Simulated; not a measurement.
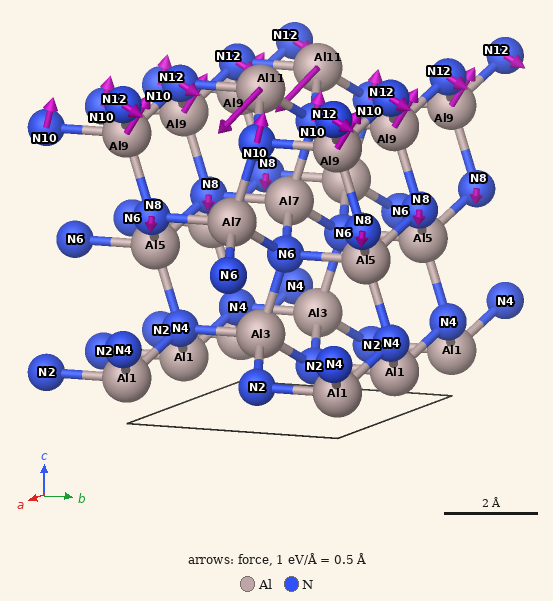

Starting geometry of a slab of composition AlN (cut from the P6_3mc phase) with the computed forces as purple arrows. The picture is a ball-and-stick view of the 2 × 1 repeat of the cell, outlined in the plane, without the vacuum, seen slightly off an axis.

Case: clean slab, lower half held. The slab is the (1 0 0) face of AlN. 6 atoms are held fixed.

Level of theory: DFT r2SCAN, scalar-relativistic, plane waves, PAW.

Input
```yaml
crystal:
  lattice:
    - [3.1066653462, 0.0, 0.0]
    - [0.0, 4.9784048411, 0.0]
    - [0.0, 0.0, 23.2777192586]
  atoms:
    - { symbol: Al, position: [0.0, 0.998307098, 0.3651560492] }
    - { symbol: "N", position: [0.0, 0.616692902, 0.3651560492] }
    - { symbol: Al, position: [0.5, 0.498307098, 0.4036828923] }
    - { symbol: "N", position: [0.5, 0.116692902, 0.4036828923] }
    - { symbol: Al, position: [0.5, 0.998307098, 0.4807365785] }
    - { symbol: "N", position: [0.5, 0.616692902, 0.4807365785] }
    - { symbol: Al, position: [0.0, 0.498307098, 0.5192634215] }
    - { symbol: "N", position: [0.0, 0.116692902, 0.5192634215] }
    - { symbol: Al, position: [0.0, 0.998307098, 0.5963171077] }
    - { symbol: "N", position: [0.0, 0.616692902, 0.5963171077] }
    - { symbol: Al, position: [0.5, 0.498307098, 0.6348439508] }
    - { symbol: "N", position: [0.5, 0.116692902, 0.6348439508] }
basis:
  ecutwfc: 500
kpoints:
  mp_grid: { grid: [9, 6, 1] }
hamiltonian:
  xc: r2scan
scf:
  occupations: { method: gaussian, width: 0.05 }
output:
  forces: true
  eigenvalues: true
  write_density: true
  write_potential: true
  elf: true
  volumetric_format: npy
relax:
  adjacent_minimum: "off"
  f_tol: 0.03
  max_steps: 70
  constraints: [{ sites: [0, 1, 2, 3, 4, 5] }]
efield:
  axis: 3
  dipole_correction: true
  ramp_width: 0.04
```

Run as
```bash
dft run input.yaml --threads 2 --pin off --max-ram 5120MiB --backend cpu --events-out ev --progress --plain --runs-dir out
```

> Is this structure relaxed? If not, where do the atoms go?

It isn't relaxed: the largest force vector, on Al11, is 2.92 eV/Å. The final displacements follow the starting forces only in part (cosine between the two patterns 0.81). The energy falls by 0.558 eV per cell of the calculation in 5 geometry steps. The largest force component goes from 2.1 to 0.0048 eV/Å. The atom that moves furthest is Al11 (0.30 Å at 25° to the normal (−c side)). By element the largest moves are Al 0.30 Å, N 0.08 Å. The cell doesn't change. Among the contacts that change: Al11–N12 1.900 → 1.760 Å, N8–Al9 1.888 → 1.969 Å, Al9–N12 1.888 → 1.825 Å, Al7–N10 1.888 → 1.948 Å. Bond angles that change, for instance: Al7–N10–Al11 110.7° → 101.2°, N10–Al11–N12 108.2° → 116.1°, N12–Al9–N12 110.7° → 116.6°. Cost: 3 min on 2 threads of Intel(R) Xeon(R) Platinum 8488C (Sapphire Rapids), on a shared host, peak memory 1.4 GiB.
